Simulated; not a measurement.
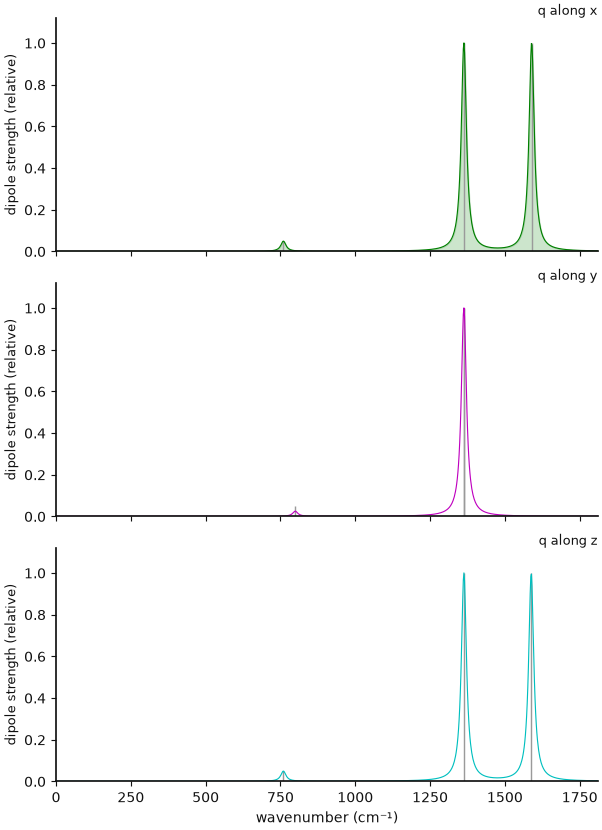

Plotted: polar optical modes, transverse and longitudinal, for each direction of approach to the zone centre for BN, space group Fmm2 (No. 42). Lines are broadened by Lorentzians of 21 cm⁻¹ full width; each panel is scaled to its strongest line.

Starting cell:
```cif
data_structure
_symmetry_space_group_name_H-M 'P 1'
_symmetry_Int_Tables_number 1
_cell_length_a 4.1763
_cell_length_b 2.5036
_cell_length_c 3.7830
_cell_angle_alpha 80.467
_cell_angle_beta 36.242
_cell_angle_gamma 63.292
_cell_volume 19.38
loop_
_atom_site_label
_atom_site_type_symbol
_atom_site_fract_x
_atom_site_fract_y
_atom_site_fract_z
_atom_site_occupancy
B1 B 0.00007 0.00007 0.99993 1
N1 N 0.66663 0.66663 0.33337 1
```

Calculation: optical phonons of an insulator on the approach to the zone centre along x, y and z with the field of polar modes, imaginary frequencies are negative; plane waves with PAW datasets. Level: PBEsol, no spin polarisation.

wave cutoff 420 eV; k mesh 12×12×12; occupations fixed; pressure 0 GPa.

### Where do the polar lines stronger than 2 % of the strongest lie for each direction?

Along x the polar lines lie at 759.7, 1362.8, 1589.3 cm⁻¹; along y the polar lines lie at 799.4, 1362.8, 1363.0 cm⁻¹; along z the polar lines lie at 759.7, 1363.0, 1587.9 cm⁻¹.

Time and hardware: the PBEsol phonon run behind this took 2.1 min on one thread of Intel Xeon Platinum 8259CL (Skylake/Cascade Lake), with a peak memory of 0.79 GiB. Launch command: `dft run input.yaml --threads 1 --pin off --max-ram 3072MiB --backend cpu --events-out ev --progress --plain --runs-dir out`. The host was shared, so the time is rough. The program was a development build.
